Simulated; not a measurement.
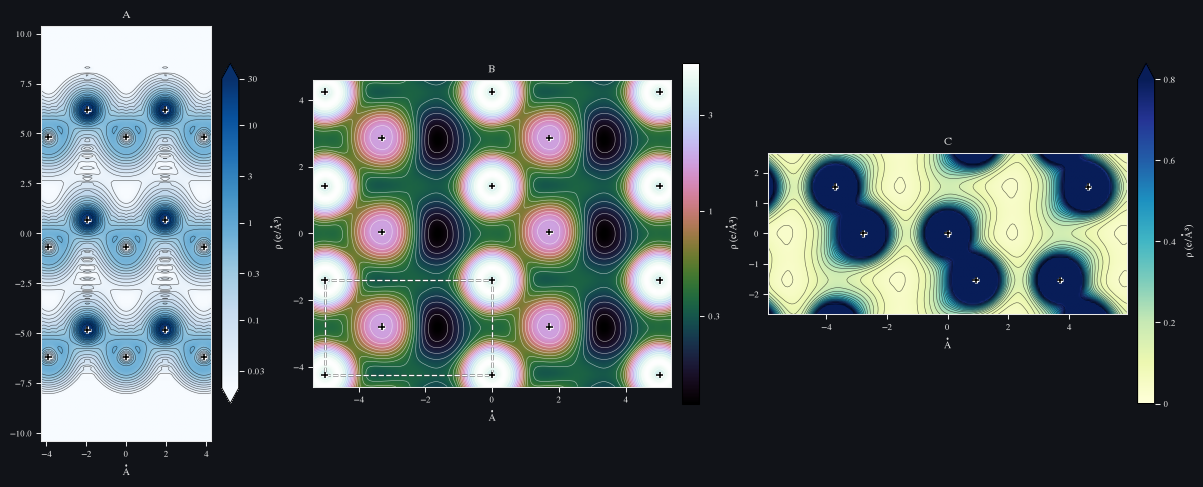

The valence electron density of 3 systems, each on a plane through atoms (crosses mark nuclei in the plane).

Level of theory: DFT PBE, scalar-relativistic, plane waves, PAW.

System 1: GaN, the (110) plane of the conventional cell. Space group R3m; a cell that goes back to a database of computed crystals (as listed there, or changed since), not necessarily the ambient phase; not relaxed (largest force 1.4 eV/Å); computed pressure about 53 GPa in this cell.

```
CELL_PARAMETERS angstrom
1.88817 0.00000 -1.88817
-1.88817 1.88817 0.00000
6.41978 6.41978 6.41978
ATOMIC_POSITIONS crystal
Ga 0.00000 0.00000 0.00000
Ga 0.66667 0.33333 0.33333
Ga 0.33333 0.66667 0.66667
N 0.66667 0.33333 0.08333
N 0.33333 0.66667 0.41667
N 0.00000 0.00000 0.75000
```

System 2: GaP (slab), the (010) plane of the calculation cell, a cut from vacuum to vacuum. Not relaxed (largest force 0.6 eV/Å).

System 3: WC, the (010) plane of the conventional cell. Space group Cm; changed on purpose from its base cell (all C atoms moved -0.050 Å, as atom 2 towards its neighbour atom 1 (W) at 2.192 A); not relaxed (largest force 0.8 eV/Å); computed pressure about 9 GPa in this cell.

```cif
data_structure
_symmetry_space_group_name_H-M 'P 1'
_symmetry_Int_Tables_number 1
_cell_length_a 5.0238
_cell_length_b 2.9005
_cell_length_c 2.8290
_cell_angle_alpha 90.000
_cell_angle_beta 90.000
_cell_angle_gamma 90.000
_cell_volume 41.22
loop_
_atom_site_label
_atom_site_type_symbol
_atom_site_fract_x
_atom_site_fract_y
_atom_site_fract_z
_atom_site_occupancy
W1 W 0.00000 0.00000 0.00000 1
W2 W 0.50000 0.50000 0.00000 1
C1 C 0.34094 0.00000 0.51140 1
C2 C 0.84094 0.50000 0.51140 1
```

**Match each panel to its system.**

Panel A is system 2, GaP: the plane holds P and Ga. Ga–P (2.38 Å): the density is about 0.53 e/Å³ at the midpoint. Panel B is system 3, WC: the plane holds W and C. W–W (2.83 Å): ρ at the midpoint is about 0.37 e/Å³. Panel C is system 1, GaN: the plane holds Ga and N. Ga–N (1.80 Å): ρ is about 0.99 e/Å³ halfway.

Timing: 3 timed runs behind this (PBE single point; inputs of 2 to 10 atoms) took 9.1 to 53 s of wall time each, on one thread of Arm Neoverse V1 or Arm Neoverse V2. Launch command: `dft run input.yaml --threads 1 --pin off --max-ram 2560MiB --backend cpu --events-out ev --progress --plain --runs-dir out`. The hosts were shared, so the times are rough. The program was a development build.
